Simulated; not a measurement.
**Ta₂N: density, localisation and related maps**

Input file:

```
crystal:
  lattice:
    - [5.2640975886, 0.0, -0.0789614638]
    - [-2.6320487943, 4.5588422398, 0.0394807319]
    - [-0.0736890361, 0.0, 4.9126024056]
  atoms:
    - { symbol: Ta, position: [0.6668041045, 0.6668041045, 0.7527922812] }
    - { symbol: Ta, position: [0.0, 0.3331958955, 0.7527922812] }
    - { symbol: Ta, position: [0.3331958955, 0.0, 0.7527922812] }
    - { symbol: Ta, position: [0.3331958955, 0.3331958955, 0.2472077188] }
    - { symbol: Ta, position: [1.0, 0.6668041045, 0.2472077188] }
    - { symbol: Ta, position: [0.6668041045, 0.0, 0.2472077188] }
    - { symbol: "N", position: [0.6666666667, 0.3333333333, 0.5] }
    - { symbol: "N", position: [0.3333333333, 0.6666666667, 0.5] }
    - { symbol: "N", position: [0.0, 0.0, 0.0] }
basis:
  ecutwfc: 420
kpoints:
  mp_grid: { grid: [12, 12, 8] }
hamiltonian:
  xc: pbesol
scf:
  occupations: { method: gaussian, width: 0.15 }
output:
  forces: true
  stress: true
  eigenvalues: true
  write_density: true
  write_potential: true
  elf: true
  volumetric_format: npy
```

Run with:

```sh
dft run input.yaml --threads 2 --pin off --max-ram 5120MiB --backend cpu --events-out ev --progress --plain --runs-dir out
```

Below, planes, directions and counts refer to the conventional cell (a = 5.26 Å, b = 9.12 Å, c = 4.91 Å, α = 90.00°, β = 91.72°, γ = 90.00°).

Space group C2/m; a structure from a database of computed crystals, not necessarily the ambient phase; changed on purpose from its base cell (strain -0.0300 x Voigt [0, 0, 0, 0, 1, 0], atoms carried along); computed without spin polarisation.

Theory: DFT PBEsol, scalar-relativistic, plane waves, PAW.

Core electrons are frozen (PAW), and the valence fields are smoothed inside the atomic spheres.

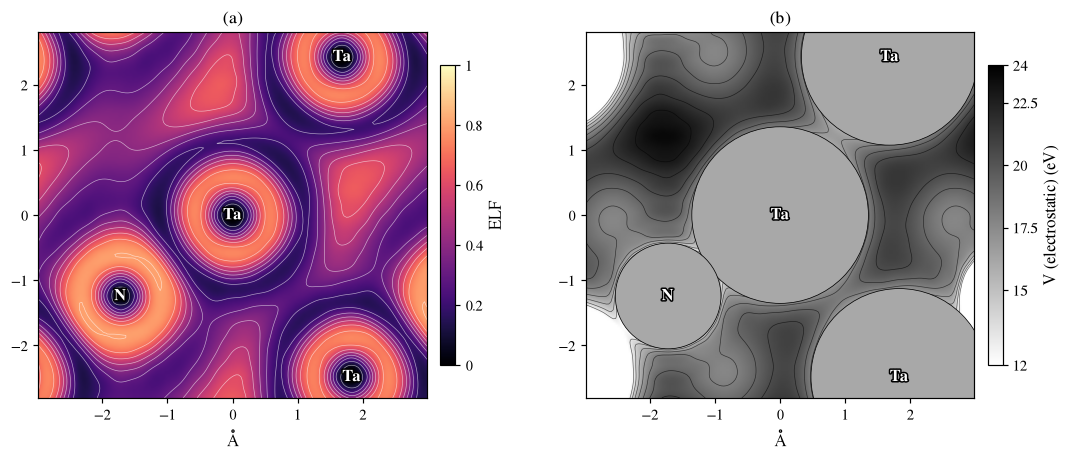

Figure 1. (a) ELF; (b) electrostatic potential (local pseudopotential plus Hartree) felt by an electron on the (010) plane of the conventional cell. Grey discs cover the atomic cores in the potential map.

Question: What does the map show?

Answer: The section cuts through Ta and N sites.
Ta–N (2.12 Å): the ELF peaks at about 0.80 in the valence shell of N, 0.6 Å from its nucleus, and drops to about 0.20 between the two atoms (no localised pair shows between them).
Ta–Ta (2.95 Å): the ELF is about 0.25 at the midpoint; no shared electron pair shows on this line.
Ta–Ta (3.08 Å): the ELF is about 0.25 at the midpoint (no localised pair shows between them).
The features right at Ta lie inside the PAW spheres, where the map follows smoothed inner orbitals and isn't to be read closely.
Outside the cores the potential energy rises away from the atoms and is highest about 2.1 Å from the nearest atoms; its zero is arbitrary.

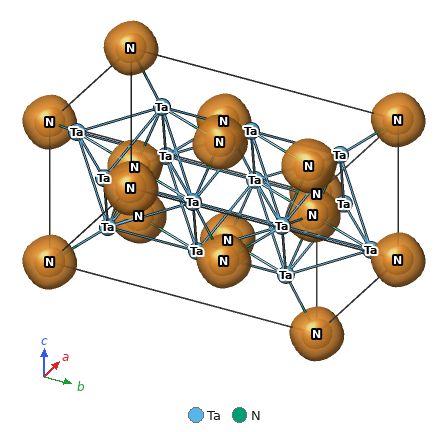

Figure 2. Isosurface of the ELF at 0.7 (orange), seen at an oblique angle. Only the valence region is drawn (cores and ρ < 0.01 e/Å³ removed). Sticks mark near contacts.

Question: Describe the localisation domains.

Answer: At this value the surface marks out six regions wrapped around N (the valence shell of each), counted in one cell of 18 atoms. Regions shared between cells count once.

Question: Metal or insulator at this level of theory?

Answer: It has no gap at the Fermi level in this calculation; for some compounds with open d or f shells that is a failure of the functional, or of the magnetic order tried, and not a property.

Cost: the PBEsol single point behind this (9 atoms in its input) took 54 s of wall time on 2 threads of Intel Xeon Platinum 8488C (Sapphire Rapids), with a peak memory of 1.5 GiB. The host was shared with other jobs. The program was a development build.
